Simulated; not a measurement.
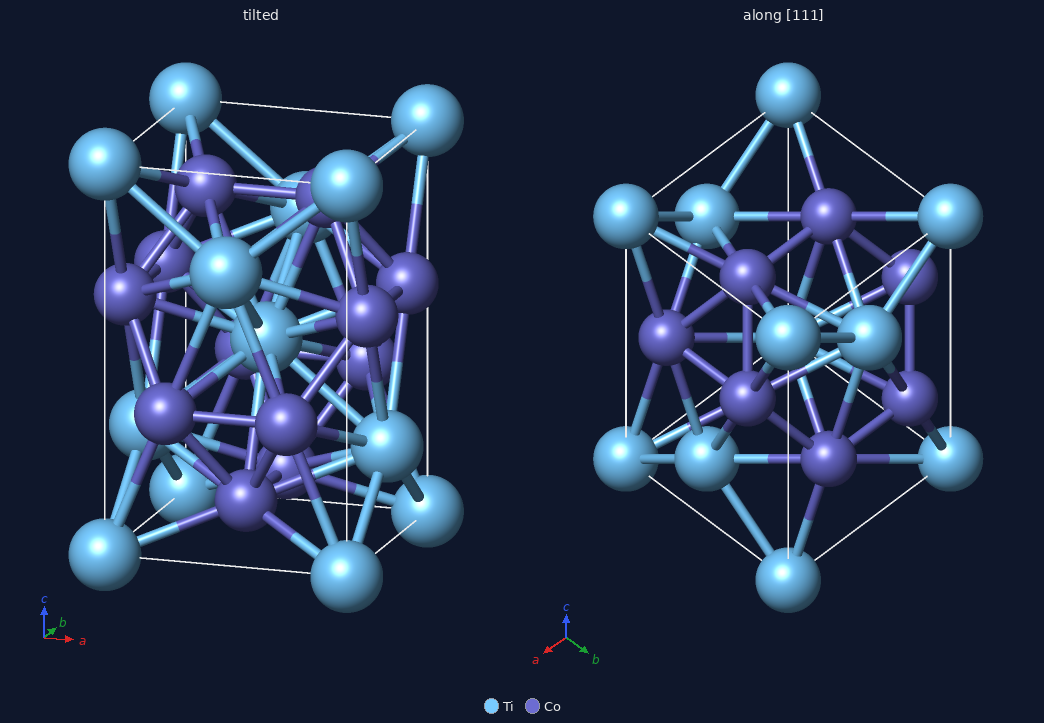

View slightly off an axis and along [111], drawn as a ball-and-stick model. The lines enclose the conventional unit cell; boundary atoms appear with their images.

Give a description of the structure.

- The material is TiCo2.
- Space group: I4_1/amd (No. 141). Lattice: body-centred tetragonal.
- It has 12 atoms to the cell (4 Ti, 8 Co).
- Every Ti atom has twelve Co and four Ti as neighbours. Around each Co lie six Ti and six Co.
- The bonds build a three-dimensional framework.

The structure comes from a structure as deposited in the Crystallography Open Database. The cell was then strained or its atoms displaced on purpose. A calculation with the program used it as input.

The PBEsol single point behind this (6 atoms in its input) took 29 s (wall time) on 2 threads of Arm Neoverse V1, with a peak memory of 0.7 GiB. The host was shared, and the program was a development build.
